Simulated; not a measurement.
System: Zn₂₄O₂₃F (cell charge −1, with a compensating background) (cell with a defect).

```
Zn F O
1.0
    -3.27939    5.68007    5.29323
    -3.27939   -5.68007    5.29323
     6.55878    0.00000    5.29323
Zn F O
24 1 23
Direct
  0.32066 0.65399 0.48732
  0.66715 0.49875 0.33241
  0.00020 0.83296 0.66872
  0.16541 0.49907 0.83382
  0.49962 0.83539 0.16686
  0.16574 0.00049 0.33208
  0.50206 0.33353 0.66629
  0.83534 0.66716 0.00089
  0.83422 0.16867 0.50049
  0.33382 0.16756 0.00201
  0.66661 0.99994 0.83328
  0.00052 0.33386 0.16719
  0.33315 0.49861 0.16593
  0.66878 0.33206 0.00123
  0.99926 0.66649 0.33194
  0.16527 0.33260 0.49982
  0.50406 0.65432 0.85339
  0.16663 0.83428 0.00198
  0.50094 0.16865 0.33330
  0.83532 0.49996 0.66761
  0.83456 0.00211 0.16540
  0.32099 0.02006 0.67073
  0.68673 0.83740 0.48766
  0.99873 0.16789 0.83545
  0.45963 0.79296 0.62629
  0.79255 0.62468 0.46024
  0.12561 0.95914 0.79439
  0.29135 0.62691 0.95921
  0.62580 0.96106 0.29227
  0.29357 0.12588 0.45801
  0.62773 0.45894 0.79247
  0.95945 0.79421 0.12708
  0.96042 0.29278 0.62755
  0.46088 0.29375 0.12612
  0.79235 0.12568 0.95901
  0.12733 0.46066 0.29399
  0.46087 0.62718 0.29199
  0.79381 0.46022 0.12601
  0.12532 0.79421 0.46052
  0.29385 0.45866 0.62754
  0.62680 0.79345 0.95967
  0.29328 0.96018 0.12656
  0.62684 0.29323 0.45995
  0.95989 0.62662 0.79351
  0.95935 0.12715 0.29355
  0.46012 0.12634 0.79347
  0.79300 0.96014 0.62679
  0.12688 0.29268 0.96048
```

Computed with DFT PBE, scalar-relativistic, plane waves, PAW.

**Predict the valence pseudo-density and electron localisation function between the atoms.**

Zn–O (2.01 Å): the density is about 0.56 e/Å³ at the midpoint; the ELF peaks at about 0.85 in the valence shell of O, 0.6 Å from its nucleus, and is about 0.25 at the midpoint: no shared electron pair shows on this line.

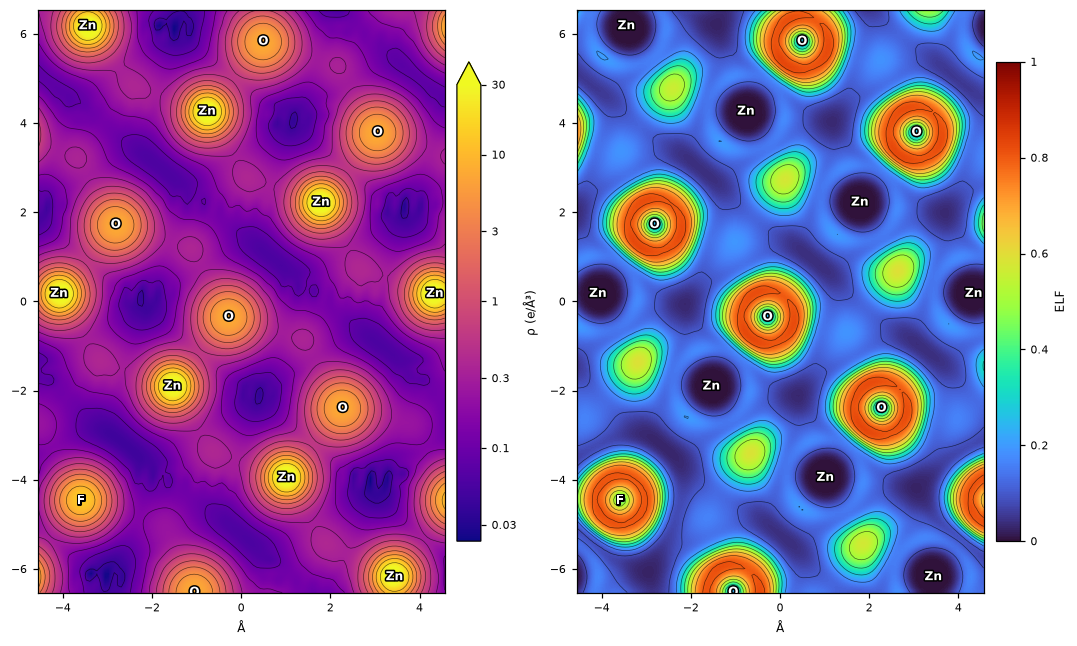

Computed valence pseudo-density and electron localisation function on the (101̄) plane of the calculation cell, in this order. Atoms just off the plane (Zn, 0.9 Å away and O, 0.9 Å away) can leave unmarked features too.

The density is the valence pseudo-density of a PAW calculation; it isn't the true density close to the nuclei.

Cost: the PBE relaxation behind this (48 atoms in its input) needed 91 s of wall time on 4 threads of Arm Neoverse V1, with a peak memory of 1.8 GiB. The command was `dft run input.yaml --threads 4 --pin off --max-ram 10240MiB --backend cpu --events-out ev --progress --plain --runs-dir out`. The host was shared, and the program was a development build.
